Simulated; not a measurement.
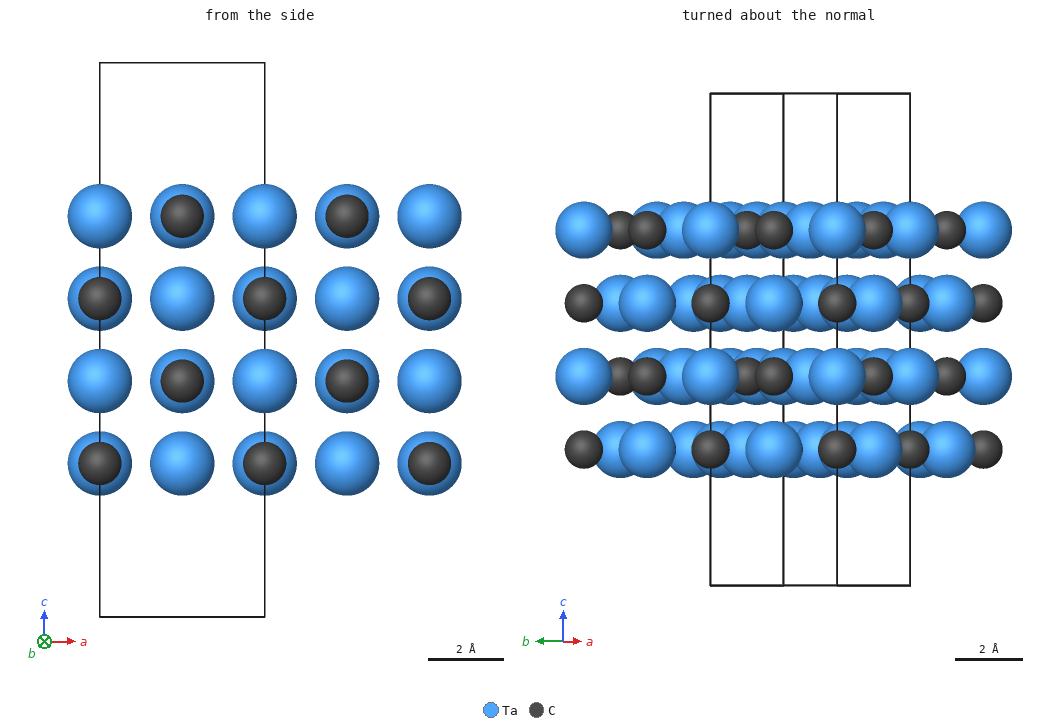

A spheres-only picture of a periodic slab, seen from the side and turned about the normal. The surface normal points up in side views; the box is the simulation cell. 2×2 cells are drawn in the plane, with atoms at the edges repeated.

The cell holds 8 Ta, 6 C.

Name the terminations.

Answer. The top face ends in C and Ta, the bottom face in C and Ta.

What is the slab's thickness, atom centre to atom centre?

Answer. About 7 Å from the lowest to the highest atom, with about 8 Å of vacuum to the next image.

What layers make up the slab, from top to bottom?

Answer. Four planes: TaC / Ta2C / TaC / Ta2C.

Its origin is a structure listed in the Materials Project. The crystal was then opened or pressed together across a cut. A calculation with the program used it as input.

At this level of theory the run's own cell isn't at rest (stretched, at -6 GPa and forces up to 2.9 eV/Å), so its distances can differ from those at equilibrium, the more so the softer the solid.

Cost: the PBEsol single point behind this (14 atoms in its input) took 33 s on 2 threads of Intel Xeon Platinum 8488C (Sapphire Rapids), with a peak memory of 1 GiB. The host was shared with other jobs. The program was a development build.
